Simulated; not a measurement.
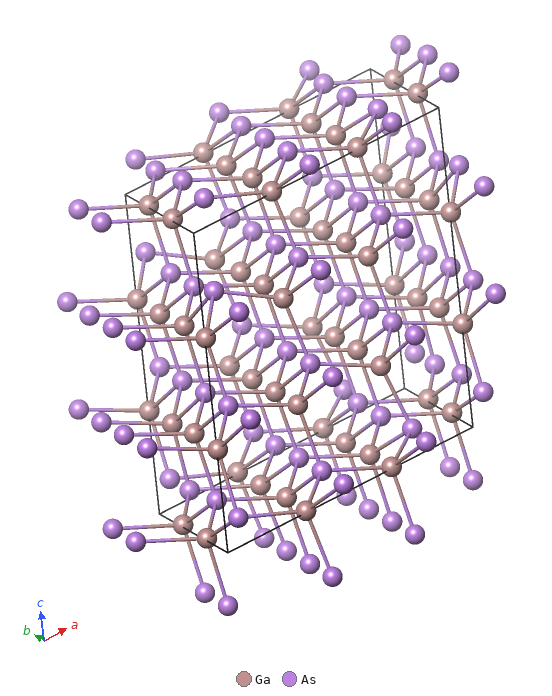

The figure gives a ball-and-stick picture of the atoms, viewed slightly off an axis. Atoms at the boundary of the simulation cell (the box) are drawn once for each face, edge or corner they touch. Some neighbours outside the box are added.

Bond cut-offs: As–Ga up to 3.09 Å (cut-off distances).

The composition is Ga₂₆As₂₇.

Question: Which atoms are bonded to Ga?

Answer: Four As in a distorted tetrahedral arrangement.

Question: What extended units do the bonds make?

Answer: The bonds build a three-dimensional framework.

Origin of the cell: a structure as deposited in the Crystallography Open Database, repeated into a supercell with a point defect put in. The atoms were relaxed in a fixed cell with DFT, PBE, plane-wave PAW, scalar-relativistic.

A run of the calculation behind this (53 atoms in its input) took 13 min (wall time) on 4 threads of Arm Neoverse V1, with a peak memory of 7.6 GiB. The host was shared with other jobs. The program was a development build.
